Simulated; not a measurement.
System: fluorite-type ZrO₂, space group Fm-3m, 3 atoms in the primitive cell.

```xyz
3
Lattice="0.0000 2.5451 2.5451 2.5451 0.0000 2.5451 2.5451 2.5451 0.0000" Properties=species:S:1:pos:R:3 pbc="T T T"
Zr    0.0000    0.0000    0.0000
O     3.8176    3.8176    3.8176
O     1.2725    1.2725    1.2725
```

Computed with an electronic-structure code: r2SCAN, built-in PAW, no spin polarisation, no spin-orbit coupling, 9×9×9 k mesh, 500 eV cutoff, Fermi-Dirac smearing of 0.05 eV.

What will the band structure and density of states look like? The path is Γ–X–W–K–Γ–L–U–W–L–K|U–X.

A wide-gap semiconductor or insulator. The gap along this path is 3.88 eV and indirect, from the valence-band top at X to the conduction-band bottom at Γ; the smallest direct gap is 4.29 eV, at X. The top valence level at X is a single band, not degenerate (spin aside). The top valence band spans 1.7 eV and the lowest conduction band 1.0 eV. The direct gaps are 4.29 eV at X, 5.12 eV at W and 4.43 eV at Γ.

The PAW data sets were made with another functional. LDA, GGA and most meta-GGA functionals understate gaps. The usual form of ZrO2 is monoclinic (baddeleyite).

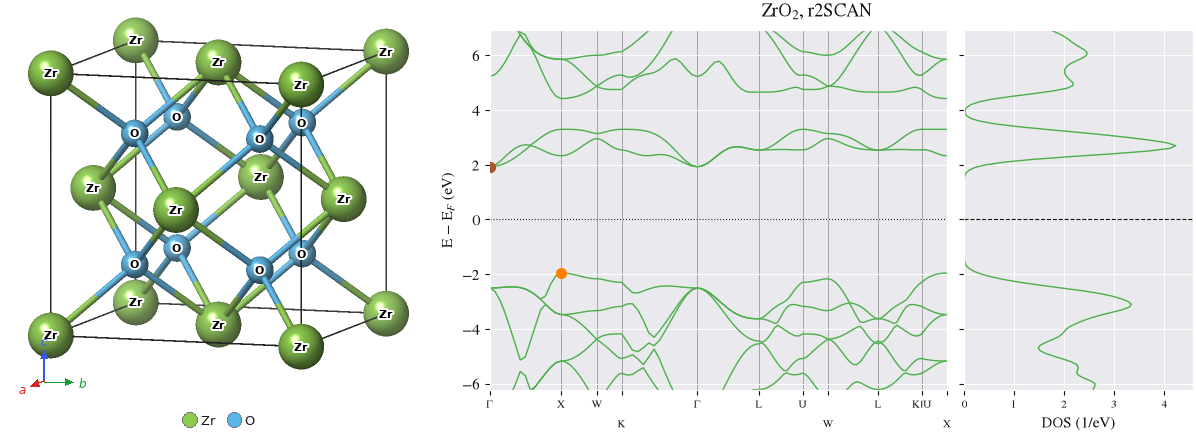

Band structure and density of states, beside the structure. Energies are counted from the Fermi level. The DOS curve is built from the levels of the k mesh with Gaussians 0.55 eV wide, which also blur the band edges; ripples of that width can come from the mesh.

The r2SCAN band structure behind this (3 atoms in its input) needed 5.7 s of wall time on 2 threads of AMD EPYC 7R43 (Zen 3), with a peak memory of 0.45 GiB. The command was `dft run input.yaml --threads 2 --pin off --max-ram 5632MiB --backend cpu --events-out ev --progress --plain --runs-dir out`. The host was shared, so the time is rough. The program was a development build.
